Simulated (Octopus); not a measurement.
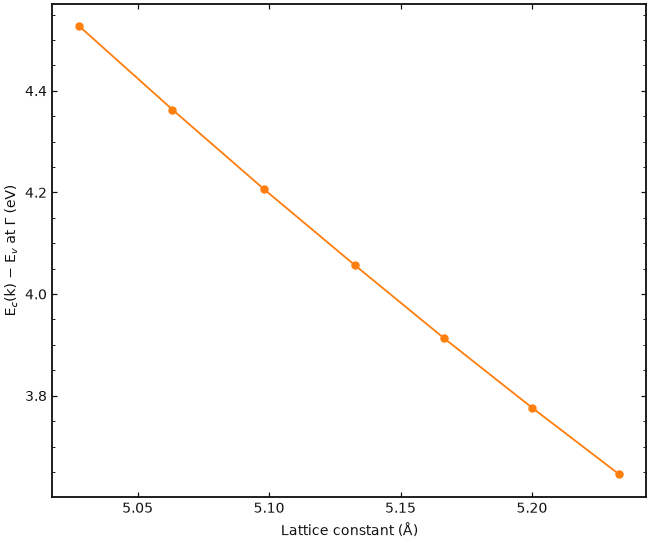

Lowest conduction level at Γ, counted from the valence-band top at Γ.

System: rocksalt SrO, space group Fm-3m, 2 atoms in the primitive cell. The cell is scaled uniformly. Level of theory: PBE, pseudodojo_pbe (PseudoDojo 0.5, PBE), no spin polarisation, no spin-orbit coupling, 9×9×9 k mesh, Fermi-Dirac smearing of 0.05 eV; code Octopus.

> How does this level move from a = 5.028 Å to a = 5.233 Å?

Γ falls by 0.89 eV.

> What is the deformation potential dE/d ln V?

A straight line against ln V has a slope of −7.3 eV at Γ.

The values:
| cell | Γ (eV) |
| --- | --- |
| a = 5.028 Å | 4.53 |
| a = 5.063 Å | 4.36 |
| a = 5.098 Å | 4.21 |
| a = 5.133 Å | 4.06 |
| a = 5.167 Å | 3.91 |
| a = 5.200 Å | 3.78 |
| a = 5.233 Å | 3.64 |

The smallest gap over all k points computed is 3.34, 3.35, 3.36, 3.37, 3.38, 3.39 and 3.39 eV in turn; it lies up to 1.19 eV under the lowest value plotted. LDA, GGA and most meta-GGA functionals understate gaps. A mesh with an odd division misses points of the zone boundary, where a smaller gap can lie.

Wall time of the runs with 2 atoms in the input: PBE single point, 3.5 min on one thread of Arm Neoverse V2; PBE equation of state (6 runs), 4.5 to 4.8 min each on one thread of Arm Neoverse V1. Launch command: `OMP_NUM_THREADS=1 octopus > out.log`. The times give a sense of scale, and aren't a controlled comparison. The hosts were shared with other jobs.
